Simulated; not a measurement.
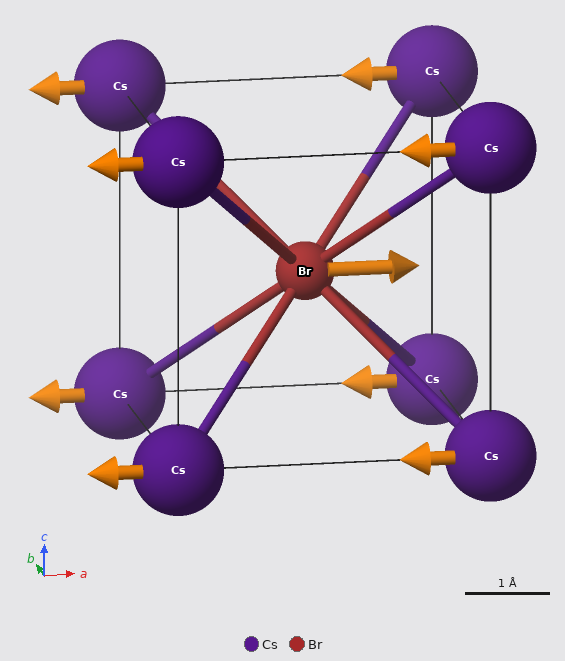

The lowest optical mode of solid CsBr relaxed at 12 GPa, space group Pm-3m (No. 221), at the zone centre. The orange arrows give the relative displacements of the atoms. A ball-and-stick model of the cell of the calculation, seen slightly off an axis.

Theory: DFT PBEsol, scalar-relativistic, plane waves, PAW. Settings: plane-wave cutoff 420 eV; k-point mesh 6 × 6 × 6; occupations fixed; target pressure 12 GPa; no spin polarisation.

Frequencies are those without the non-analytic (LO–TO) term.

### Is this crystal at a minimum with respect to the drawn distortion?

Yes: this softest mode has a real frequency, and so have all others here. That speaks for this wave vector alone: the rest of the zone isn't judged here. This is the T₁u mode (triply degenerate; one member of the set is drawn) at 18.0 meV, the only optical level, infrared-active by symmetry. The Br sublattice moves against the Cs sublattice, along a; the kinetic energy is shared as Br 62 %, Cs 38 %. Its infrared intensity is 2.7 (D/Å)²/amu for the set. The value is the transverse one; the longitudinal partner lies at 171 cm⁻¹.

Timing: the PBEsol phonon run behind this took 9.7 s on one thread of Intel Xeon 6975P-C (Granite Rapids), with a peak memory of 0.48 GiB. Command: `dft run input.yaml --threads 1 --pin off --max-ram 1228MiB --backend cpu --events-out ev --progress --plain --runs-dir out`. The host was shared with other jobs. The program was a development build.
